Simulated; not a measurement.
Start from this file.

```
Hf N
1.0
     3.74937    0.00000    0.00000
     0.00000    3.74937    0.00000
     0.00000    0.00000    4.51687
Hf N
2 2
Direct
  0.00000 0.00000 0.00000
  0.50000 0.50000 0.50000
  0.50000 0.00000 0.25000
  0.00000 0.50000 0.75000
```

> Say what kind of structure these coordinates give.

Formula: HfN. It is body-centred tetragonal, space group I-4m2 (No. 119). Cell content 2 Hf, 2 N; Z = 2. Hf is coordinated by four N in a distorted tetrahedral arrangement at 2.19 Å. N bonds to four Hf in a distorted tetrahedral arrangement at 2.19 Å. Some metal-metal contacts may not be counted. The bonds build a three-dimensional framework.

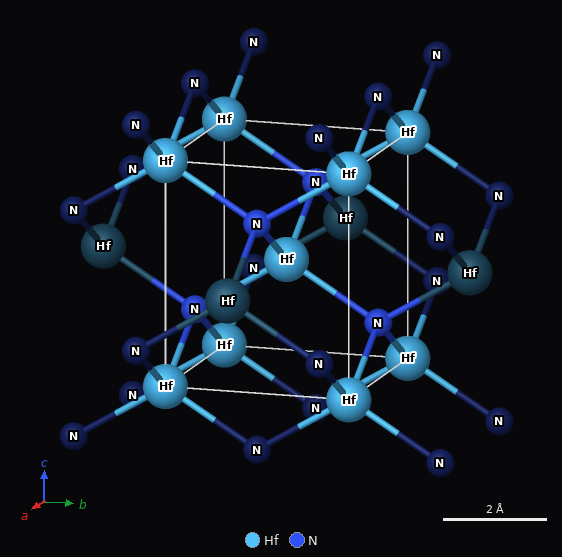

View slightly off an axis, drawn as a ball-and-stick model. The conventional unit cell is drawn as a box. Periodic images bonded to atoms of the box are shown as well, in fainter colours.

The cell started as a structure listed in the Materials Project. The cell was then strained or its atoms displaced on purpose. It was run through an electronic-structure code as a DFT input.

At this level of theory the cell isn't at rest (stretched, at -17 GPa), so its distances can differ from those at equilibrium, the more so the softer the solid.

Run time: the PBEsol single point behind this (2 atoms in its input) took 12 s of wall time on one thread (processor not recorded). The program was a development build.
